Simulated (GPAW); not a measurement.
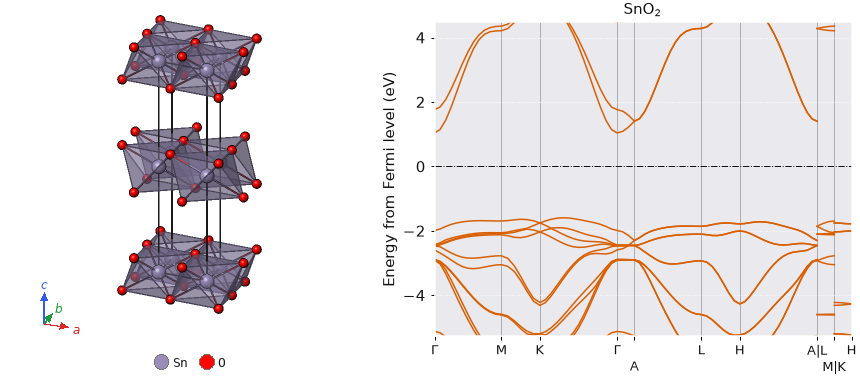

Band structure, beside the structure. Energies are counted from the Fermi level.

The material is SnO2, space group P6_3/mmc, 6 atoms in the cell; a = 3.231 Å, c = 10.791 Å (hexagonal axes).

Computed with GPAW 26.7.0: r2SCAN, GPAW PAW data sets (gpaw-data 1.2.1), no spin polarisation, no spin-orbit coupling, 6×6×2 k mesh, 800 eV cutoff, Fermi-Dirac smearing of 0.05 eV.

What does the band structure say about the gap?

Answer. The bands leave a gap. The gap along this path is 2.63 eV and indirect, from the valence-band top between K and Γ to the conduction-band bottom at Γ; the smallest direct gap is 3.03 eV, at Γ. At M the top valence band lies only 0.10 eV lower.

What are the direct gaps at M, Γ and A?

Answer. The direct gaps are 5.91 eV at M, 3.03 eV at Γ and 3.70 eV at A.

The PAW data sets were made with another functional. LDA, GGA and most meta-GGA functionals understate gaps. The cell is at −7 GPa in this functional. The usual form of SnO2 is rutile.

Time and hardware: the r2SCAN band structure behind this (6 atoms in its input) took 16 min of wall time on one thread of Arm Neoverse V2. The host was shared with other jobs.
